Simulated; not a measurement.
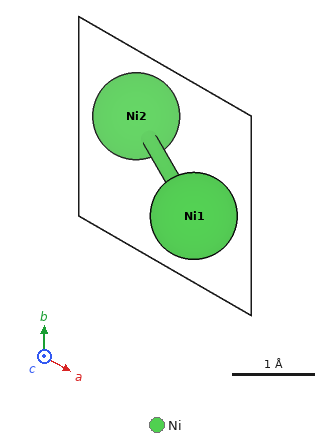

Fig. 1: The input geometry of run 1 (ball-and-stick view of the cell of the calculation, along the c axis; atoms are numbered from 1 in the order of the input). An atom can appear more than once, as a periodic image. Near neighbours in the periodic cell (some may lie outside the picture): Ni has 12 Ni at 2.45 to 2.48 Å.

## Ni: one change and its effect

System: Ni (2 atoms in the cell).
Method of run 1: Kohn-Sham DFT of a periodic cell, LDA, all-electron LAPW, scalar-relativistic, spin-polarised.

The structure derives from a Materials Project entry. Text and figures count atoms from 1; the logs count them from 0 in places.

**Input file, run 1**
```yaml
crystal:
  lattice:
    - [2.4480228978, 0.0, 0.0]
    - [-1.2240114489, 2.1200500186, 0.0]
    - [0.0, 0.0, 4.07280757]
  atoms:
    - { symbol: Ni, position: [0.6666666667, 0.3333333333, 0.75], spin: 1.0 }
    - { symbol: Ni, position: [0.3333333333, 0.6666666667, 0.25], spin: 1.0 }
kpoints:
  mp_grid: { grid: [12, 12, 7] }
scf:
  occupations: { method: gaussian, width: 0.1 }
hamiltonian:
  xc: lda
  pseudopotentials: { kind: all_electron, lapw: { basis_error: 0.001 } }
magnetization:
  spin_polarized: true
output:
  forces: true
  stress: true
  eigenvalues: true
```

Launched with:
```bash
dft run input.yaml --threads 2 --pin off --max-ram 6144MiB --backend cpu --events-out ev --progress --plain --runs-dir out
```

Hardware: 2 threads of Arm Neoverse V2, 24 GiB of memory available, shared host.

**Output, shortened to warnings, some set-up lines, iterations and results (run 1)**
```
Basis set: ecut = 322.7535325044629 eV, 287 PW (Γ), exchange–correlation at level 2
Symmetry: 24 space group operations
k-points: 76 of 1008
Initial density: superposition of atomic densities (chi_scale 0.1, normalization cell)
[...]
SCF iter   1: F=—  HF=-82633.147117 eV  |F-HF|=—  |Δ(HF+E_count)|=         —  Δρ=1.75e-2 (↑1.64e-2 ↓1.75e-2)  dr2=8.89e-3  dr2_m=5.33e-2  M=1.337 μB ∫|m|=1.409 μB  β_m=0.30  …
SCF iter   2: F=—  HF=-82633.149285 eV  |F-HF|=—  |Δ(HF+E_count)|=   2.17e-3  Δρ=1.30e-2 (↑1.22e-2 ↓1.30e-2)  dr2=4.98e-3  dr2_m=2.95e-2  M=1.307 μB ∫|m|=1.393 μB  β_m=0.65  …
SCF iter   3: F=—  HF=-82633.154127 eV  |F-HF|=—  |Δ(HF+E_count)|=   4.84e-3  Δρ=7.08e-4 (↑7.08e-4 ↓4.70e-4)  dr2=4.19e-5  dr2_m=5.40e-5  M=1.243 μB ∫|m|=1.367 μB  β_m=0.52  …
SCF iter   4: F=—  HF=-82633.151940 eV  |F-HF|=—  |Δ(HF+E_count)|=   2.19e-3  Δρ=2.17e-4 (↑1.33e-4 ↓2.17e-4)  dr2=4.72e-6  dr2_m=2.86e-6  M=1.241 μB ∫|m|=1.365 μB  β_m=0.56  …
SCF iter   5: F=—  HF=-82633.152033 eV  |F-HF|=—  |Δ(HF+E_count)|=   9.38e-5  Δρ=8.90e-5 (↑5.14e-5 ↓8.90e-5)  dr2=1.32e-6  dr2_m=3.09e-7  M=1.244 μB ∫|m|=1.367 μB  β_m=0.77  …
SCF iter   6: F=—  HF=-82633.152103 eV  |F-HF|=—  |Δ(HF+E_count)|=   7.00e-5  Δρ=3.43e-5 (↑5.43e-6 ↓3.43e-5)  dr2=9.82e-8  dr2_m=5.10e-8  M=1.246 μB ∫|m|=1.370 μB  β_m=0.89  …
SCF iter   7: F=—  HF=-82633.152120 eV  |F-HF|=—  |Δ(HF+E_count)|=   1.61e-5  Δρ=9.83e-6 (↑4.29e-6 ↓9.83e-6)  dr2=8.30e-9  dr2_m=7.37e-9  M=1.247 μB ∫|m|=1.372 μB  β_m=0.94  …
SCF iter   8: F=—  HF=-82633.152120 eV  |F-HF|=—  |Δ(HF+E_count)|=   6.36e-7  Δρ=1.09e-6 (↑7.29e-7 ↓1.09e-6)  dr2=2.02e-10  dr2_m=6.34e-11  M=1.247 μB ∫|m|=1.372 μB  β_m=0.97 …
SCF iter   9: F=-82633.152120 eV  HF=-82633.152120 eV  |F-HF|=1.44e-9  |Δ(HF+E_count)|=   1.56e-8  Δρ=5.47e-7 (↑3.84e-7 ↓5.47e-7)  dr2=5.25e-11  dr2_m=1.82e-11  M=1.247 μB …
SCF 1 converged in 9 iterations: F = -82633.152120 eV  dr2 = 5.25e-11
SCF converged after 9 iterations
Magnetization: 1.2473 μB (18.6236 up, 17.3764 down)
Absolute magnetization: 1.3721 μB (∫|ρ↑−ρ↓|)
Spin contamination: 0.0089 ħ² per cell (⟨S²⟩ above its minimum at these occupations)
Per-site moments (μB) at R_I (Å): [(0.6425633053877817, 1.2240114306778955), (0.6425633053877817, 1.2240114306778955)]
Free energy (F): -82633.152120 eV
Harris-Foulkes:  -82633.152120 eV  (|F-HF|=1.44e-9)
Internal energy: -82633.129326 eV  (E = F + TS)
E sigma→0 (E₀):  -82633.140723 eV
Entropy (-TS):   -0.022795 eV (-11.397 meV/atom)
Fermi energy:    18.536870 eV
--- Per-component energies (eV) ---
  E_band       = -549.472591
  E_kinetic    = 83916.836572
  E_xc         = -3326.608703
  E_electrostatic = -163223.357195  (all electrons and nuclei)
  E_smearing   = -0.022795  (= −TS)
  E_closure    = 0.000000  (closes the sum)
  E_atoms      = -82616.701191  (free atoms, spherical and without spin; not in F)
  Σ components = -82633.152120   (vs F -82633.152120, Δ=0.00e0)
  Basis errors (estimates in eV, not in F): energy 2.6e-4 per atom: plane waves 2.2e-4 (1.1e-4 summed), levels above the bands 0.0e0, relativity 3.1e-9, radial functions 3.9e-5, core shells 3.4e-10; eigenvalues (radial functions only) 1.8e-6; not estimated: angular momenta, meshes, grids; target …
--- Forces (eV/Å), atoms counted from 1 ---
  atom   1  Ni     0.00000000    -0.00000000     0.00000000
  atom   2  Ni     0.00000000     0.00000000     0.00000000
  max |Σ_I F_I| component: 4.63e-18 eV/Å
--- Stress (GPa, compression-positive) ---
       -9.830396       0.000000       0.000000
        0.000000      -9.830396       0.000000
        0.000000       0.000000     -13.331937
  P = ⅓ Tr σ = -10.9976 GPa (-109.976 kbar)
```

For run 2 the input was changed thus:
```diff
-  xc: lda
+  xc: pbe
```

Predict how the results change.

The total energies belong to different methods, so their difference says nothing on which is more stable or more accurate. The net moment of the cell goes from 1.25 to 1.31 μB. The pressure goes from −11.00 to 7.22 GPa. The functional changes from LDA to PBE. Along LDA, PBEsol, PBE and RPBE the binding weakens and the preferred volume grows, so the same cell is under more pressure with the later ones. The SCF takes 8 iterations against 9.

**Output, shortened to warnings, some set-up lines, iterations and results (run 2)**
```
Basis set: ecut = 322.52052612885404 eV, 287 PW (Γ), exchange–correlation at level 2
Symmetry: 24 space group operations
k-points: 76 of 1008
Initial density: superposition of atomic densities (chi_scale 0.1, normalization cell)
[...]
SCF iter   1: F=—  HF=-82765.633933 eV  |F-HF|=—  |Δ(HF+E_count)|=         —  Δρ=1.55e-2 (↑1.49e-2 ↓1.55e-2)  dr2=7.32e-3  dr2_m=4.30e-2  M=1.398 μB ∫|m|=1.484 μB  β_m=0.30  …
SCF iter   2: F=—  HF=-82765.642497 eV  |F-HF|=—  |Δ(HF+E_count)|=   8.56e-3  Δρ=1.16e-2 (↑1.11e-2 ↓1.16e-2)  dr2=4.19e-3  dr2_m=2.38e-2  M=1.370 μB ∫|m|=1.476 μB  β_m=0.65  …
SCF iter   3: F=—  HF=-82765.656208 eV  |F-HF|=—  |Δ(HF+E_count)|=   1.37e-2  Δρ=6.51e-4 (↑6.51e-4 ↓2.22e-4)  dr2=7.69e-5  dr2_m=1.44e-5  M=1.307 μB ∫|m|=1.474 μB  β_m=0.51  …
SCF iter   4: F=—  HF=-82765.653963 eV  |F-HF|=—  |Δ(HF+E_count)|=         —  Δρ=2.46e-4 (↑1.77e-4 ↓2.46e-4)  dr2=7.88e-6  dr2_m=6.04e-6  M=1.305 μB ∫|m|=1.472 μB  β_m=0.71  …
SCF iter   5: F=—  HF=-82765.654052 eV  |F-HF|=—  |Δ(HF+E_count)|=   8.93e-5  Δρ=1.23e-4 (↑1.08e-4 ↓1.23e-4)  dr2=8.50e-7  dr2_m=2.26e-6  M=1.306 μB ∫|m|=1.476 μB  β_m=0.85  …
SCF iter   6: F=—  HF=-82765.654106 eV  |F-HF|=—  |Δ(HF+E_count)|=   5.37e-5  Δρ=2.03e-5 (↑1.75e-5 ↓2.03e-5)  dr2=2.28e-8  dr2_m=6.01e-8  M=1.306 μB ∫|m|=1.480 μB  β_m=0.93  …
SCF iter   7: F=—  HF=-82765.654107 eV  |F-HF|=—  |Δ(HF+E_count)|=   1.78e-6  Δρ=3.66e-6 (↑3.66e-6 ↓2.65e-6)  dr2=9.20e-10  dr2_m=1.61e-9  M=1.306 μB ∫|m|=1.481 μB  β_m=0.96  …
SCF iter   8: F=-82765.654107 eV  HF=-82765.654107 eV  |F-HF|=1.98e-8  |Δ(HF+E_count)|=   3.11e-8  Δρ=2.02e-6 (↑1.97e-6 ↓2.02e-6)  dr2=7.66e-10  dr2_m=4.02e-10  M=1.307 μB …
SCF 1 converged in 8 iterations: F = -82765.654107 eV  dr2 = 7.66e-10
SCF converged after 8 iterations
Magnetization: 1.3065 μB (18.6533 up, 17.3467 down)
Absolute magnetization: 1.4810 μB (∫|ρ↑−ρ↓|)
Spin contamination: 0.0138 ħ² per cell (⟨S²⟩ above its minimum at these occupations)
Per-site moments (μB) at R_I (Å): [(0.6786839137778529, 1.2240114306778915), (0.6786839137778529, 1.2240114306778915)]
Free energy (F): -82765.654107 eV
Harris-Foulkes:  -82765.654107 eV  (|F-HF|=1.98e-8)
Internal energy: -82765.632498 eV  (E = F + TS)
E sigma→0 (E₀):  -82765.643303 eV
Entropy (-TS):   -0.021609 eV (-10.805 meV/atom)
Fermi energy:    19.009050 eV
--- Per-component energies (eV) ---
  E_band       = -541.768578
  E_kinetic    = 84093.788024
  E_xc         = -3462.190807
  E_electrostatic = -163397.229715  (all electrons and nuclei)
  E_smearing   = -0.021609  (= −TS)
  E_closure    = 0.000000  (closes the sum)
  E_atoms      = -82751.511807  (free atoms, spherical and without spin; not in F)
  Σ components = -82765.654107   (vs F -82765.654107, Δ=0.00e0)
  Basis errors (estimates in eV, not in F): energy 2.6e-4 per atom: plane waves 2.1e-4 (1.1e-4 summed), levels above the bands 0.0e0, relativity 6.5e-9, radial functions 4.9e-5, core shells 4.6e-10; eigenvalues (radial functions only) 8.0e-7; not estimated: angular momenta, meshes, grids; target …
--- Forces (eV/Å), atoms counted from 1 ---
  atom   1  Ni    -0.00000000    -0.00000000     0.00000000
  atom   2  Ni    -0.00000000     0.00000000     0.00000000
  max |Σ_I F_I| component: 1.62e-17 eV/Å
--- Stress (GPa, compression-positive) ---
        8.489791      -0.000000       0.000000
       -0.000000       8.489791       0.000000
        0.000000       0.000000       4.693186
  P = ⅓ Tr σ = 7.2243 GPa (72.243 kbar)
```

**The two runs side by side**

| quantity | run 1 | run 2 |
| --- | --- | --- |
| outcome | converged | converged |
| free energy per atom (eV) | −41316.5761 | −41382.8271 |
| energy per atom, smearing taken to zero (eV) | −41316.5704 | −41382.8217 |
| gap on the mesh (eV) | 0.00 | 0.00 |
| net moment of the cell (μB) | 1.25 | 1.31 |
| absolute moment of the cell (μB) | 1.37 | 1.48 |
| pressure (GPa) | −11.00 | 7.22 |
| largest force (eV/Å) | 0.000 | 0.000 |
| SCF iterations | 9 | 8 |
| irreducible k-points | 76 | 76 |
| plane waves at Γ | 287 | 287 |
| wall time (shared host) | 18 s | 17 s |

For run 1: The cell is under a tension of 11.0 GPa at this level, so it is not at its volume of zero pressure. For run 2: The cell is under a pressure of 7.2 GPa at this level, so it is not at its volume of zero pressure.
